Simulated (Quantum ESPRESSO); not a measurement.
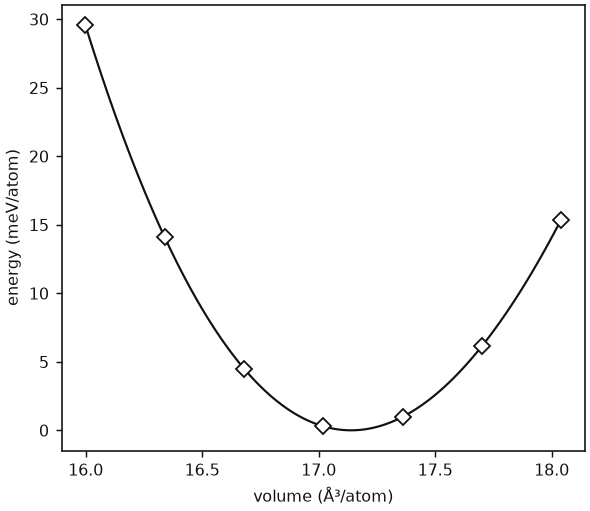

Plotted: energy against volume for Ti, space group P6/mmm (No. 191).

Structure:
```xyz
3
Lattice="4.5674 0.0000 0.0000 -2.2837 3.9555 0.0000 0.0000 0.0000 2.8262" Properties=species:S:1:pos:R:3 pbc="T T T"
Ti    2.2837    1.3185    1.4131
Ti    0.0000    2.6370    1.4131
Ti    0.0000    0.0000    0.0000
```

Method: plane-wave DFT, no spin polarisation; energies at scaled volumes of the given cell, shape and fractions fixed, counted from the fit's minimum, third-order Birch-Murnaghan fit (Quantum ESPRESSO 7.5). Level: PBE.

```
       setting                    value
        k mesh                    7×7×9
   occupations              Fermi–Dirac
smearing width                  0.05 eV
    potentials  SSSP 1.3 efficiency PBE
   wave cutoff                 748.3 eV
density cutoff                  5987 eV
```

From this curve and the settings, what does the calculation give for the pressure at the same points?

The pressure falls from 8.76 GPa at volume 16.00 Å³/atom to −5.26 GPa at 18.04 Å³/atom, and changes sign near 17.14 Å³/atom.

```
volume (Å³/atom)  pressure (GPa)
           16.00            8.76
           16.34            5.85
           16.68            3.20
           17.02            0.80
           17.36           -1.41
           17.70           -3.43
           18.04           -5.26
```

Limits of the calculation: the atomic fractions, and in a volume scan the shape, are frozen while scaling, which makes layered, chain and framework solids too stiff.

Time and hardware: the PBE equation of state behind this (3 atoms in its input) took 6.8 min of wall time on one thread of Arm Neoverse V1. The command was `OMP_NUM_THREADS=1 pw.x -in pw.in > pw.out`. The host was shared with other jobs.
